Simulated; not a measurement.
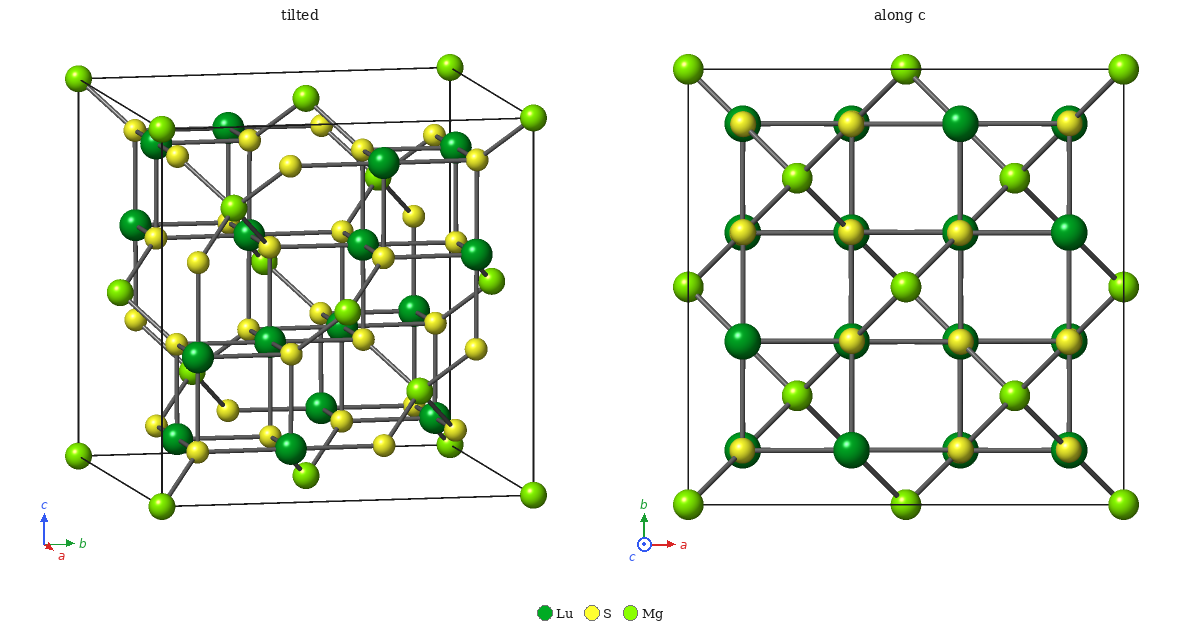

Ball-and-stick representation of a periodic structure, projected slightly off an axis and along the c axis. Thin lines show the conventional unit cell, with boundary atoms drawn in all their periodic places. Cell: a = 10.93 Å, b = 10.93 Å, c = 10.93 Å, α = 90.00°, β = 90.00°, γ = 90.00°.

Where the cell comes from: a structure as deposited in the Crystallography Open Database, scaled to 99.4 % of the listed volume. No relaxation was applied. It was the input of a calculation with the program.

Q: What is this?

A: The stoichiometry is Lu2MgS4. The structure has Fd-3m (No. 227) symmetry and a face-centred cubic lattice. The arrangement is known as spinel. With Z = 8, the cell contains 16 Lu, 8 Mg, 32 S. Each Lu has six S in an octahedral arrangement at about 2.7 Å. Every S atom has three Lu and one Mg (about 2.7 Å to Lu, 2.3 Å to Mg) as neighbours. The coordination shell of Mg holds four S in a tetrahedral arrangement at about 2.3 Å. The bonds build a three-dimensional framework.

Results below were computed with DFT, PAW plane waves, PBE; the settings were 420 eV cutoff, k-points about 0.25 Å⁻¹ apart, cold smearing of 0.045 eV, no spin polarisation.

Q: What is the electronic character?

A: A semiconductor at this level, with a gap of 1.60 eV on the k-mesh.

Q: What net charge does each kind of atom have (Bader)?

A: Lu +1.93 e; Mg +1.65 e; S -1.38 e.

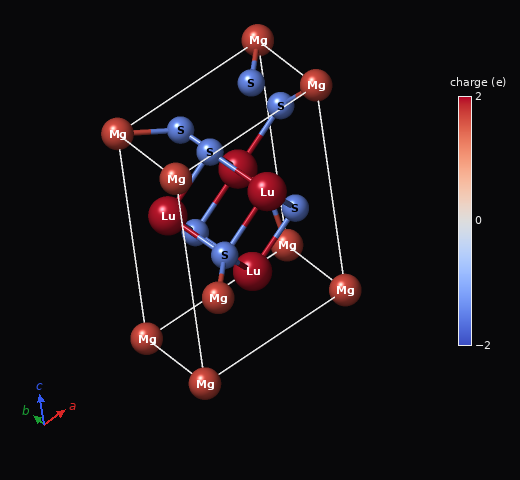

The atoms coloured by those charges. The run's cell of 14 atoms is drawn, so axes and origin can differ from the first picture.

Q: Is this the optimised geometry for these settings?

A: No. The largest force is 1.80 eV/Å, on S. The pressure is 0.1 GPa, close to zero.

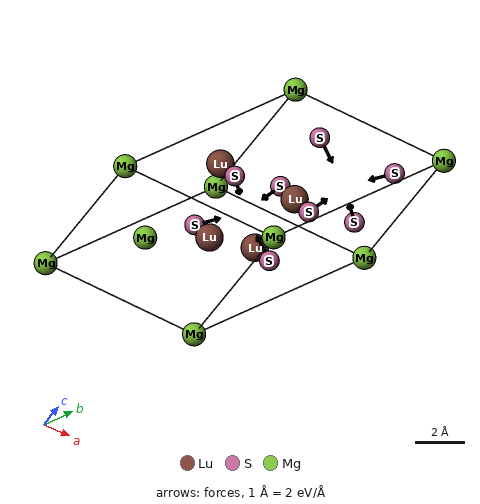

The forces as arrows. The run's cell of 14 atoms is drawn, so axes and origin can differ from the first picture.

The run behind this (14 atoms in its input) took 2.5 min of wall time on one thread (processor not recorded). The program was a development build.
